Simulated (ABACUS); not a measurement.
# A series of single points on Mg

System: Mg (Im-3m, 1 atom in the cell).
Method: Kohn-Sham DFT of a periodic cell, PBE, PseudoDojo NC SR 0.4.1 PBE standard, no spin polarisation (ABACUS 3.10.1).

The 7 runs differ only in the geometry, by an even scaling of the cell at fixed fractional positions. The structure derives from a Materials Project entry.

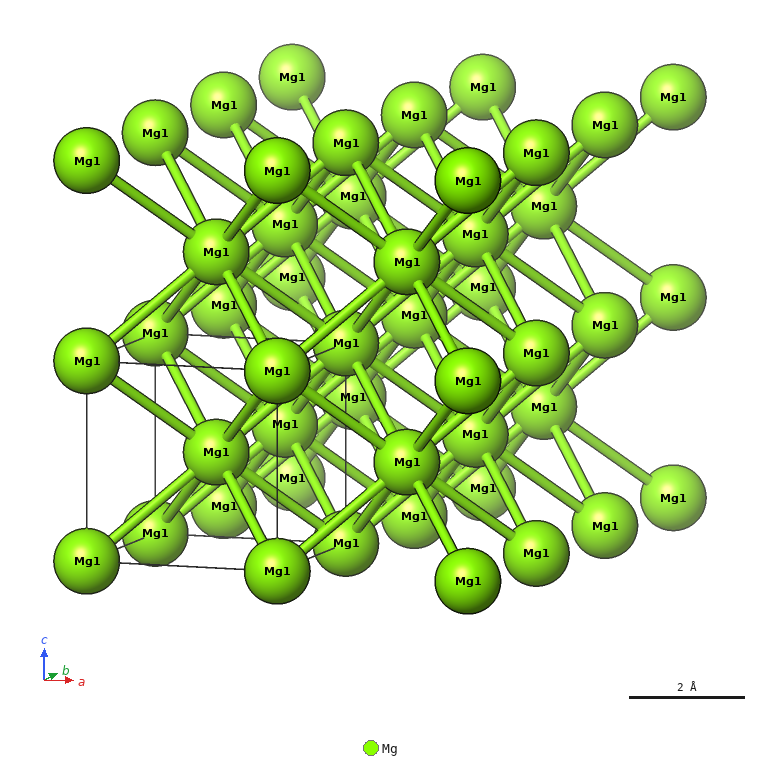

Figure 1. The structure of run 4 (ball-and-stick view of the cell 2 times as large as that of the calculation, set on its symmetry axes, repeated 2 × 3 × 2, seen slightly off an axis; atoms are numbered from 1 in the order of the input).

### Input of run 4
```
INPUT_PARAMETERS
suffix              Mg
calculation         scf
basis_type          pw
pseudo_dir          ./
symmetry            1
dft_functional      pbe
ecutwfc             84
pseudo_rcut         10
nspin               1
nbands              9
ks_solver           dav
smearing_method     fd
smearing_sigma      0.00367493
scf_thr             1e-08
scf_nmax            100
mixing_type         broyden
mixing_beta         0.7
cal_force           1
cal_stress          1
kpar                4
```

### File STRU of run 4
```
ATOMIC_SPECIES
Mg 24.3050 Mg.upf

LATTICE_CONSTANT
1.8897261246

LATTICE_VECTORS
-1.7727644967 1.7727644967 1.7727644967
1.7727644967 -1.7727644967 1.7727644967
1.7727644967 1.7727644967 -1.7727644967

ATOMIC_POSITIONS
Direct

Mg
0.0
1
0.0000000000 0.0000000000 0.0000000000 1 1 1
```

### File KPT of run 4
```
K_POINTS
0
Gamma
11 11 11 0 0 0
```

Command:
```bash
OMP_NUM_THREADS=1 mpirun -np 4 abacus > log
```

Lattice vectors (Å) and fractional positions of run 4:
```
  -1.772764    1.772764    1.772764
   1.772764   -1.772764    1.772764
   1.772764    1.772764   -1.772764
Mg  0.000000  0.000000  0.000000
```

Run 6 differs from it as follows:
```diff
--1.7727644967 1.7727644967 1.7727644967
-1.7727644967 -1.7727644967 1.7727644967
-1.7727644967 1.7727644967 -1.7727644967
+-1.7960930206 1.7960930206 1.7960930206
+1.7960930206 -1.7960930206 1.7960930206
+1.7960930206 1.7960930206 -1.7960930206
```

### Results, with one run withheld

```tsv
run	volume per atom (Å³)	free energy per atom, from the lowest run given (meV)	pressure (GPa)
1	20.948	21.01	3.76
2	21.394	11.95	2.74
3	21.839	5.60	1.82
4	22.285	1.69	0.99
5	22.731	0.00	0.23
6	23.176	?	?
7	23.622	2.45	−1.07
```

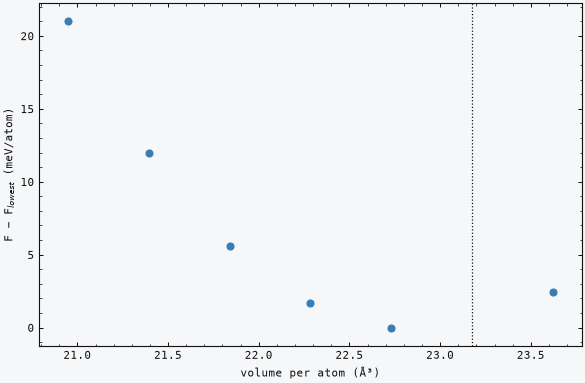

Figure 2. Free energy per atom of the runs given; the dotted line marks run 6.

What should run 6 give?

A cubic polynomial in V^(−2/3) (the Birch–Murnaghan form), fitted to the 6 runs given, misses them by under 0.01 meV per atom. With x = V^(−2/3) − 0.12695 Å⁻², it reads F = 2.9646 + 2145 x + 3.744e+05 x² + 62594 x³ (meV per atom). At run 6 it gives 0.31 meV per atom, and the run itself gives 0.32. The slope of the fit gives a pressure −dF/dV of −0.45 GPa there, and the run prints −0.45 GPa. The fit has its minimum at 22.879 Å³ per atom, where V d²F/dV² gives 35.8 GPa: the bulk modulus at this level, since symmetry fixes the shape and the positions.

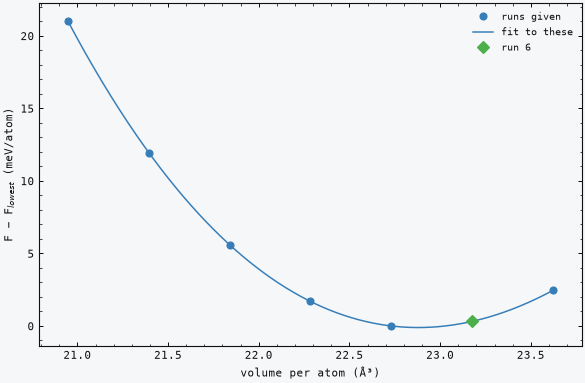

Figure 3. The fit and the withheld run.

### Some lines of the output (run 6)
```
[...]
                          Volume (Bohr^3) = 156.402
                             Volume (A^3) = 23.1764
 E_Fermi        0.4105997896         5.5864967361
 E_Fermi        0.4078234205         5.5487222970
 E_Fermi        0.4066816839         5.5331881735
 E_Fermi        0.4066620005         5.5329203668
 E_KS(sigma->0) -118.7905483919      -1616.2283266752
 E_Fermi        0.4066598665         5.5328913316
 final etot is -1616.229617 eV
 EFERMI = 5.5328913316 eV
 TOTAL-PRESSURE: -4.529271 KBAR
 !FINAL_ETOT_IS -1616.2296170440101832 eV
```

Run times: 7 timed runs behind this (PBE equation of state) took 4 to 7.3 s of wall time each (median 5.2 s), on 4 MPI ranks of Intel Xeon Platinum 8488C (Sapphire Rapids). The hosts were shared with other jobs.
